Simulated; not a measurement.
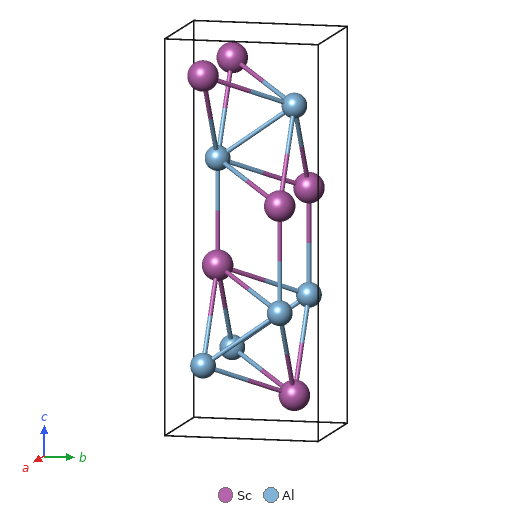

System: ScAl, space group Cmcm (No. 63). The picture shows the cell.

The given structure:
```yaml
crystal:
  lattice:
    - [-3.36804, 0.00000, 0.00000]
    - [0.00000, 0.00000, -4.34056]
    - [0.00000, -11.03743, 0.00000]
  atoms:
    - { symbol: Sc, position: [0.00000, 0.75000, 0.58969] }
    - { symbol: Sc, position: [0.50000, 0.75000, 0.08969] }
    - { symbol: Sc, position: [0.00000, 0.25000, 0.91031] }
    - { symbol: Sc, position: [0.50000, 0.25000, 0.41031] }
    - { symbol: Al, position: [0.00000, 0.75000, 0.31982] }
    - { symbol: Al, position: [0.50000, 0.75000, 0.81982] }
    - { symbol: Al, position: [0.00000, 0.25000, 0.18018] }
    - { symbol: Al, position: [0.50000, 0.25000, 0.68018] }
```

Calculation: rigid opening of a crystal across a plane by lengthening cell vector c along the normal, one cut a cell, unrelaxed, by plane-wave density functional theory with PAW datasets, free energies less that of the undisturbed cell; scalar-relativistic. Level: r2SCAN, no spin polarisation.

wave cutoff 500 eV; k mesh 14×11×5; occupations Gaussian; smearing width 0.15 eV; k shift (0, 0, 0) (mesh steps); start relaxed; height of the cut 0 (fraction of cell vector c).

What does the calculation give for the separation energy and traction against opening? The opening takes the values −0.30, −0.15, 0.00, 0.25, 0.50, 0.75, 1.00, 1.50, 2.00, 3.00, 4.50, 6.00 Å.

The energy levels off at about 2490 mJ/m², the work of separating the two rigid halves, or 1250 mJ/m² for each new face on average. The energy rises on both sides of the starting structure, which is therefore the lowest of these points. The separation energy is 347.9 mJ/m² at opening −0.30 Å and 2494.5 mJ/m² at 6.00 Å; the lowest computed point is at opening 0.00 Å (0.0 mJ/m²). The traction goes from −26.78 GPa at opening −0.30 Å to 0.08 GPa at 6.00 Å, not monotonically, with a high of 12.47 GPa at 0.50 Å.

| opening (Å) | separation energy (mJ/m²) | traction (GPa) |
| --- | --- | --- |
| −0.30 | 347.9 | −26.78 |
| −0.15 | 74.8 | −10.69 |
| 0.00 | 0.0 | −0.05 |
| 0.25 | 135.1 | 9.45 |
| 0.50 | 418.7 | 12.47 |
| 0.75 | 733.3 | 12.42 |
| 1.00 | 1032.2 | 11.41 |
| 1.50 | 1534.5 | 8.59 |
| 2.00 | 1891.5 | 5.77 |
| 3.00 | 2272.7 | 2.32 |
| 4.50 | 2457.6 | 0.53 |
| 6.00 | 2494.5 | 0.08 |

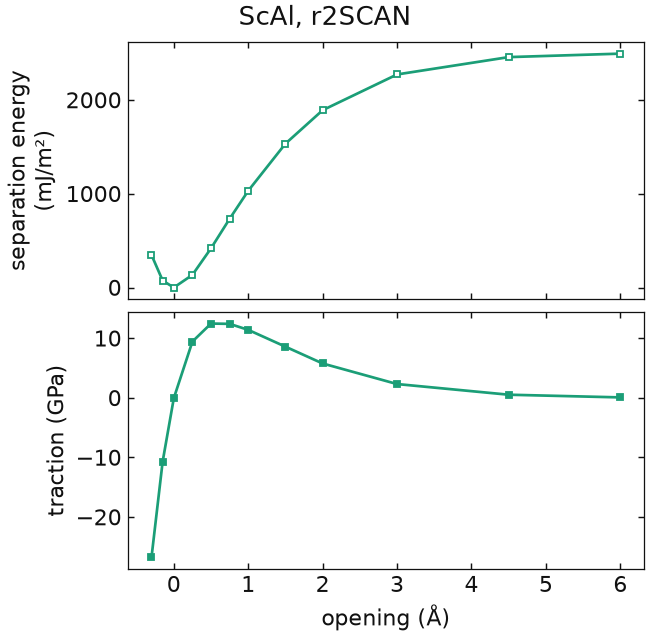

Run times: 12 of the runs behind this (r2SCAN single point; inputs of 8 atoms) took 15 to 26 s of wall time each (median 20 s), on 2 threads of AMD EPYC 9R45 (Zen 5). Launch command: `dft run input.yaml --threads 2 --pin off --max-ram 5120MiB --backend cpu --events-out ev --progress --plain --runs-dir out`. The hosts were shared with other jobs. The program was a development build.
